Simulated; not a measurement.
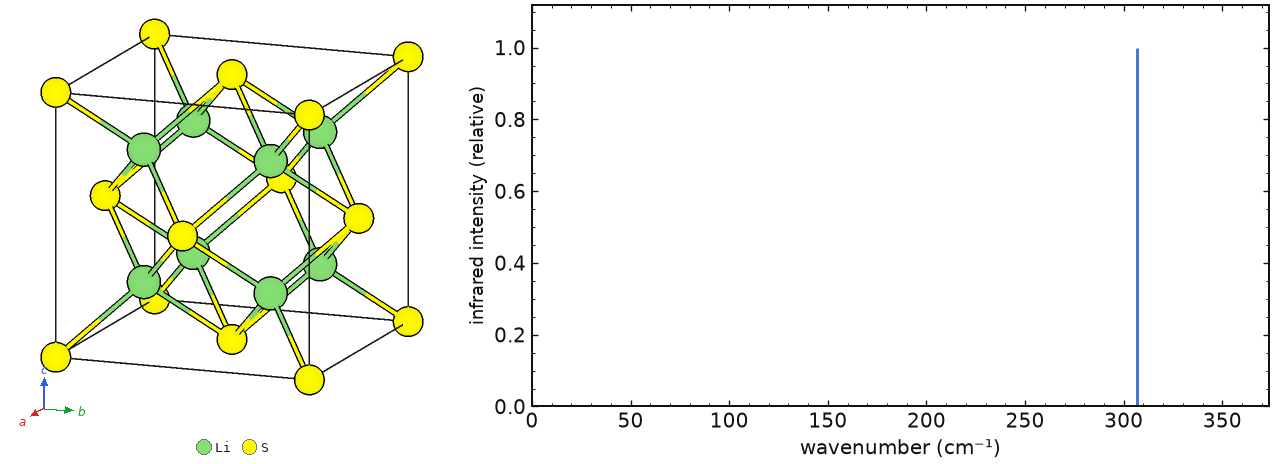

The plot gives the computed infrared spectrum of the zone-centre phonons for Li₂S, space group Fm-3m (No. 225). The spectrum is scaled to its strongest line. These are zero-field (TO) frequencies; inactive modes don't show. The conventional cell is drawn beside the plot.

The given structure:
```
CELL_PARAMETERS angstrom
0.00000 2.87175 2.87175
2.87175 0.00000 2.87175
2.87175 2.87175 0.00000
ATOMIC_POSITIONS crystal
Li 0.25000 0.25000 0.25000
Li 0.75000 0.75000 0.75000
S 0.00000 0.00000 0.00000
```

Calculation: infrared-active and silent optical phonons at the zone centre of an insulator with atoms at rest in the given cell, intensity summed over the level, zero macroscopic field, imaginary frequencies are negative; PAW. Level: PBE, no spin polarisation.

- wave cutoff: 420 eV
- k mesh: 8×8×8
- occupations: fixed
- volume relative to the relaxed cell: 1.02

Question: Which are the strongest infrared lines?

Answer: The strongest infrared line is at 306.8 cm⁻¹, the only infrared-active level.

Timing: the PBE phonon run behind this needed 62 s of wall time on one thread (processor not recorded). The command was `dft run input.yaml --threads 1 --pin off --max-ram 1228MiB --backend cpu --events-out ev --progress --plain --runs-dir out`. The program was a development build.
